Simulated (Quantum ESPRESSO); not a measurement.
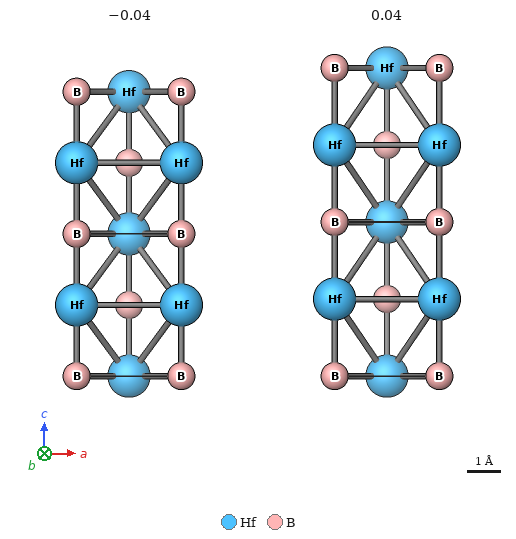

Crystalline HfB (set up in I4/mmm), held at several strains, with the atoms relaxed (per unit of the tabulated number the cell is strained by 1.0 along c). The picture shows the first and the last member. The picture is a ball-and-stick view of the conventional cell (2 times the calculation's cell), repeated 1 × 1 × 2 with one cell outlined, seen along the b axis. Lengths and directions refer to the drawn axes.

Computed with Quantum ESPRESSO 7.5: PBEsol, GBRV 1.5 PBEsol. (plane-wave cutoff 612.3 eV; k-point mesh 10 × 10 × 10; occupations fermi-dirac; smearing width 0.05 eV; no spin polarisation)

```csv
strain,energy (meV/atom)
−0.04,118.85
−0.02,48.53
−0.01,21.74
0,0.00
0.01,−17.08
0.02,?
0.04,−43.67
```

One row is withheld. What does the calculation give there?

Answer. A parabola through three neighbouring rows (0, 0.01, 0.04) gives, with Lagrange weights, (−0.5000)(0.00) + (1.3333)(−17.08) + (0.1667)(−43.67) = −30.05 meV/atom. The calculation gives −29.84 meV/atom. The estimate is 0.21 meV/atom too low. The lowest tabulated energy lies at 0.04, so the unstrained cell isn't a minimum along this strain at this level. From the first member to the last: B–Hf 2.218 → 2.402 Å, Hf–Hf 3.202 → 3.333 Å.

The whole series:

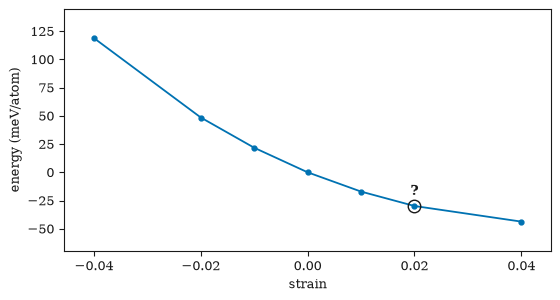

Whether another phase lies lower wasn't checked.

Run times: 7 timed runs behind this (PBEsol relaxation; inputs of 2 atoms) took 7.5 to 12 s of wall time each (median 12 s), on 2 MPI ranks of Arm Neoverse V2. Launch command: `OMP_NUM_THREADS=1 mpirun -n 2 pw.x -nk 2 -in pw.in > pw.out`. The hosts were shared with other jobs.
